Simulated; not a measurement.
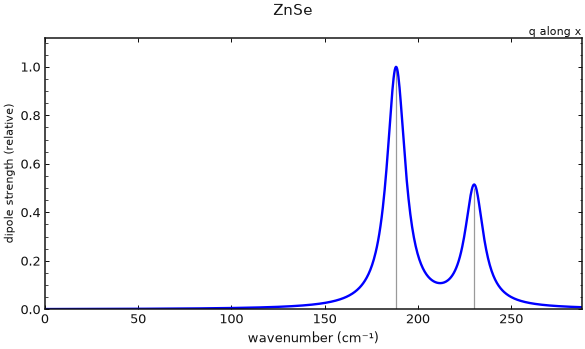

The figure shows the polar optical modes, transverse and longitudinal, approaching the zone centre along x for ZnSe, space group F-43m (No. 216). Lines are broadened by Lorentzians of 12 cm⁻¹ full width; the spectrum is scaled to its strongest line.

Structure:
```yaml
crystal:
  lattice:
    - [0.00000, 2.88391, 2.88391]
    - [2.88391, 0.00000, 2.88391]
    - [2.88391, 2.88391, 0.00000]
  atoms:
    - { symbol: Zn, position: [0.00000, 0.00000, 0.00000] }
    - { symbol: Se, position: [0.75000, 0.75000, 0.75000] }
```

Method: optical phonons of an insulator on the approach to the zone centre along x, y and z with the field of polar modes, imaginary frequencies are negative; plane waves with PAW datasets. Level: PBE, no spin polarisation.

- wave cutoff: 420 eV
- k mesh: 8×8×8
- occupations: fixed
- pressure: −1 GPa

> Which of the stronger lines are transverse and which longitudinal?

The transverse (TO, twofold) lines lie at 188.3 and the longitudinal (LO) ones at 230.2 cm⁻¹, the same along x, y and z by the cubic symmetry.

Keep in mind: response not fully shown to be converged on the k mesh.

Timing: the PBE phonon run behind this took 38 s (wall time) on one thread of Intel Xeon 6975P-C (Granite Rapids), with a peak memory of 0.82 GiB. The command was `dft run input.yaml --threads 1 --pin off --max-ram 3072MiB --backend cpu --events-out ev --progress --plain --runs-dir out`. The host was shared, so the time is rough. The program was a development build.
